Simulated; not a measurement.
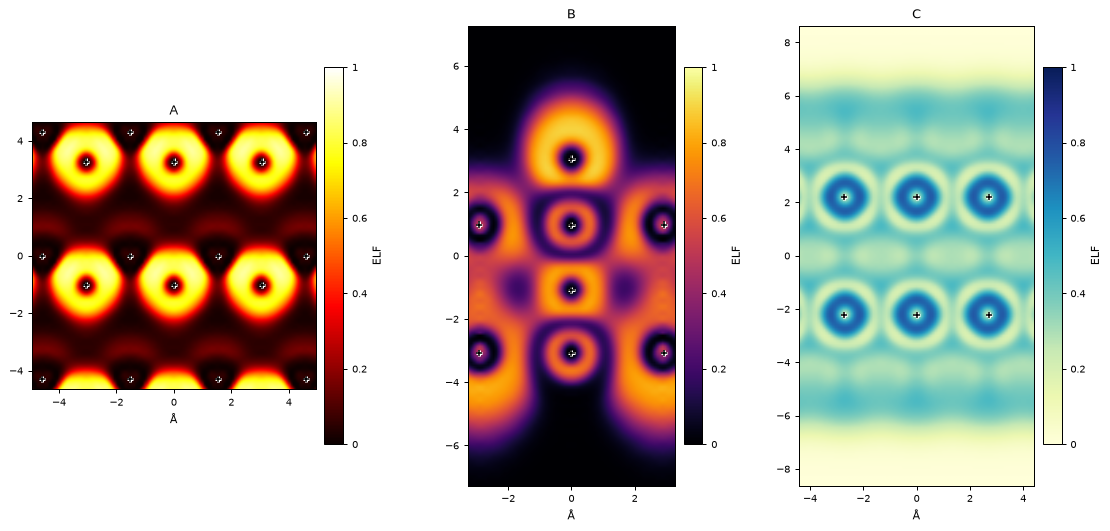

The electron localisation function of 3 systems, each on a plane through atoms (crosses mark nuclei in the plane).

Level of theory: DFT PBEsol, scalar-relativistic, plane waves, PAW.

System 1: Mo (slab), the (010) plane of the calculation cell, a cut from vacuum to vacuum. Not relaxed (largest force component 0.7 eV/Å); computed without spin polarisation.

System 2: AlGaN2, the (010) plane of the conventional cell. Space group P-4m2; a structure from a database of computed crystals, not necessarily the ambient phase; computed pressure about 18 GPa in this cell.

```xyz
4
Lattice="3.0633 0.0000 0.0000 0.0000 3.0633 0.0000 0.0000 0.0000 4.3026" Properties=species:S:1:pos:R:3 pbc="T T T"
Al    1.5317    1.5317    2.1513
Ga    0.0000    0.0000    0.0000
N     1.5317    0.0000    3.1813
N     0.0000    1.5317    1.1214
```

System 3: Ti4Al2BC (slab), the (110) plane of the calculation cell, a cut from vacuum to vacuum. Relaxed with some atoms held in place (force components of up to 0.5 eV/Å remain on those); computed without spin polarisation.

```xyz
8
Lattice="4.1408 0.0000 0.0000 0.0000 4.1408 0.0000 0.0000 0.0000 23.1408" Properties=species:S:1:pos:R:3 pbc="T T T"
Ti    2.0704    2.0704    8.5001
Al    0.0000    0.0000    8.5001
Ti    2.0704    0.0000   10.5120
Ti    0.0000    2.0704   10.5120
C     2.0704    2.0704   10.4921
Ti    2.0704    2.0704   12.5467
Al    0.0000    0.0000   12.5514
B     2.0704    2.0704   14.6366
```

> Which map belongs to which system?

Panel A is system 2, AlGaN2: the plane holds Al and N. Al–N (1.85 Å): the ELF peaks at about 0.90 between the atoms; a shared but strongly polarised pair. Panel B is system 3, Ti4Al2BC: the plane holds Ti, Al, C and B. Ti–C (1.99 Å): the ELF peaks at about 0.75 in the valence shell of C, 0.6 Å from its nucleus, and is about 0.25 at the midpoint. Panel C is system 1, Mo: the plane holds Mo. Mo–Mo (2.71 Å): the ELF is about 0.30 at the midpoint (no localised pair shows between them).

Wall-clock times: PBEsol cell relaxation (4 atoms), 21 s on one thread of Intel Xeon Platinum 8488C (Sapphire Rapids); PBEsol single point (5 atoms), 61 s on one thread of AMD EPYC 7R43 (Zen 3); PBEsol relaxation (8 atoms), 63 s on one thread of Intel Xeon 6975P-C (Granite Rapids). Launch command of the longest: `dft run input.yaml --threads 1 --pin off --max-ram 2560MiB --backend cpu --events-out ev --progress --plain --runs-dir out`. This isn't a like-for-like benchmark. The hosts were shared, so the times are rough. The program was a development build.
